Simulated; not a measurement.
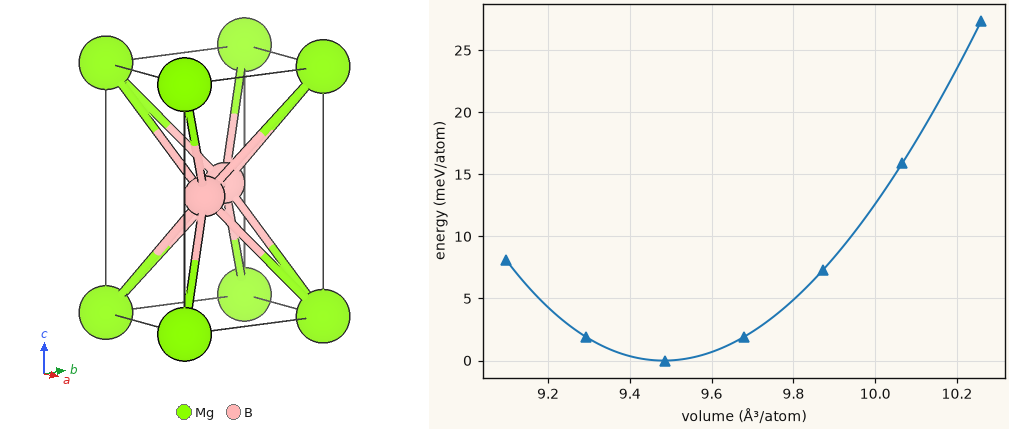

The plot gives the computed energy against volume for MgB₂, space group P6/mmm (No. 191). The conventional cell is drawn beside the plot.

Starting cell:
```
Mg B
1.0
     3.08500    0.00000    0.00000
    -1.54250    2.67169    0.00000
     0.00000    0.00000    3.52300
Mg B
1 2
Cartesian
  0.0000 0.0000 0.0000
  1.5425 0.8906 1.7615
  0.0000 1.7811 1.7615
```

Calculation: all-electron LAPW DFT, no spin polarisation; energies at scaled volumes of the given cell, shape and fractions fixed, counted from the fit's minimum, third-order Birch-Murnaghan fit. Level: PBEsol.

- k mesh: 10×10×8
- occupations: Fermi–Dirac
- smearing width: 0.05 eV
- potentials: all electron LAPW, scalar relativistic
- program settings: basis error eV/atom 0.001

This calculation gives: equilibrium volume 9.48 Å³/atom and bulk modulus 156 GPa.

Now Mg is replaced by Sc on all its sites, which gives ScB₂ in the same structure. What happens?

The equilibrium volume rises from 9.48 to 9.83 Å³/atom (+3.7 %) and the bulk modulus rises from 156 to 201 GPa (+29 %).

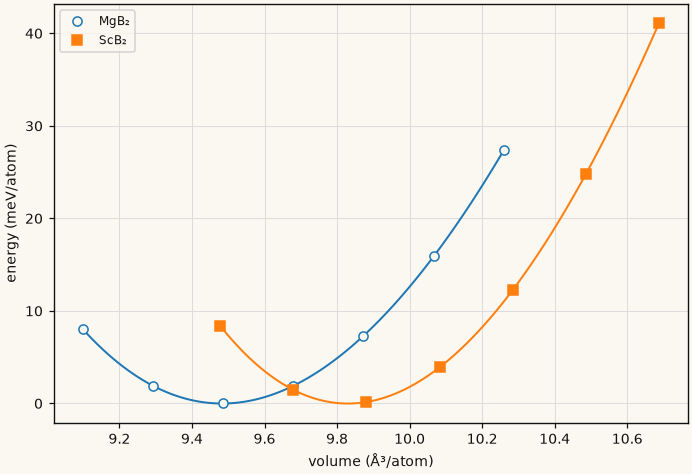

The two results together.

For both, limits of the calculation: the atomic fractions, and in a volume scan the shape, are frozen while scaling, which makes layered, chain and framework solids too stiff.

V0 and the bulk modulus come from third-order Birch–Murnaghan fits.

Run times: of two timed runs behind this (PBEsol equation of state; inputs of 3 atoms), the shorter needed 28 s of wall time and the longer 31 s, on 2 threads of AMD EPYC 7R43 (Zen 3) or Arm Neoverse V1. The hosts were shared with other jobs. The program was a development build.
